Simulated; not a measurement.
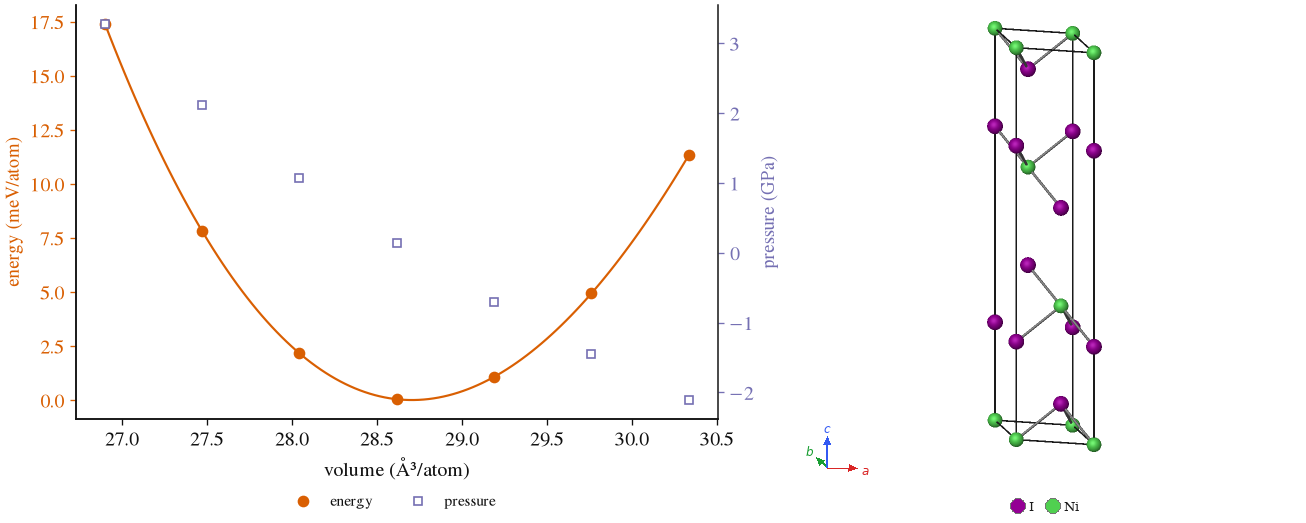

The figure shows the energy and pressure against volume for NiI₂, space group R-3m (No. 166). The conventional cell is drawn beside the plot.

Cell as given: a = 6.920 Å, b = 6.920 Å, c = 6.920 Å, α = 32.67°, β = 32.67°, γ = 32.67°; 3 atoms.

How it was computed, with an electronic-structure code: plane-wave DFT, collinear spins; energies at scaled volumes of the given cell, shape and fractions fixed, counted from the fit's minimum, third-order Birch-Murnaghan fit. Level: r2SCAN, collinear spin.

k mesh 8×8×8; occupations Fermi–Dirac; smearing width 0.05 eV; potentials built-in PAW; wave cutoff 500 eV; density cutoff 2000 eV.

Give the fitted equation-of-state parameters.

A third-order Birch–Murnaghan fit gives V0 = 28.71 Å³/atom, B0 = 43.5 GPa and B′ = 4.6.

How does the pressure vary with volume?

It falls from 3.28 GPa at volume 26.90 Å³/atom to −2.11 GPa at 30.34 Å³/atom, and changes sign near 28.71 Å³/atom.

Keep in mind: state may lie high; shape and atomic fractions are frozen while scaling, which makes layered, chain and framework solids too stiff.

Run time: a run of the r2SCAN equation of state behind this (3 atoms in its input) took 8.3 min (wall time) on one thread of Intel Xeon at 2.3 GHz. The host was shared, and the program was a development build.
